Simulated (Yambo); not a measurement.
System: ScF$_{3}$, space group Pm-3m, 4 atoms in the cell; cubic a = 4.012 Å. Starting point: LDA, PseudoDojo 0.4.1 SR LDA standard, no spin polarisation, no spin-orbit coupling, 4×4×4 k mesh, 1143 eV cutoff, fixed occupations (Yambo 5.3.0). Many-body step: HF with cutoff of exchange and Vxc 84 Ry.

In LDA the smallest gap over these k points is 6.24 eV, with direct gaps of 6.79 eV at Γ, 6.83 eV at X and 7.88 eV at R.

> What does HF give?

Over the k points that were corrected, the smallest gap goes from 6.24 eV in LDA (R to Γ) to 22.48 eV in HF (R to Γ), a change of +16.24 eV (+260 %). Counted from the valence top, the lowest empty level moves by +16.24 eV at Γ, +16.30 eV at X and +16.69 eV at R; over the 10 points that were corrected the shifts run from +16.24 to +16.69 eV: a spread of 0.45 eV on a mean of 16.37 eV, so one scissor shift describes this level well. Only two empty levels a point were corrected, so a higher one could drop under them. The top filled level also moves against the valence top, by +0.20 eV at Γ.

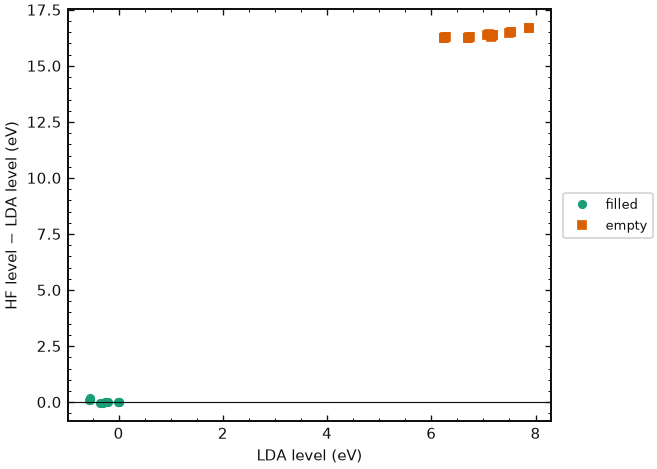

Change of each level from LDA to HF against its LDA energy, both sets counted from their own valence top.

| k point | LDA direct gap (eV) | HF direct gap (eV) |
| --- | --- | --- |
| Γ | 6.79 | 22.84 |
| X | 6.83 | 23.03 |
| R | 7.88 | 24.57 |

Hartree-Fock has no screening and overstates gaps by far.

Cost: the Yambo run behind this (4 atoms in its input) took 7.1 s of wall time on one thread of AMD EPYC 7R43 (Zen 3). The host was shared, so the time is rough. The ground-state run before it isn't counted.
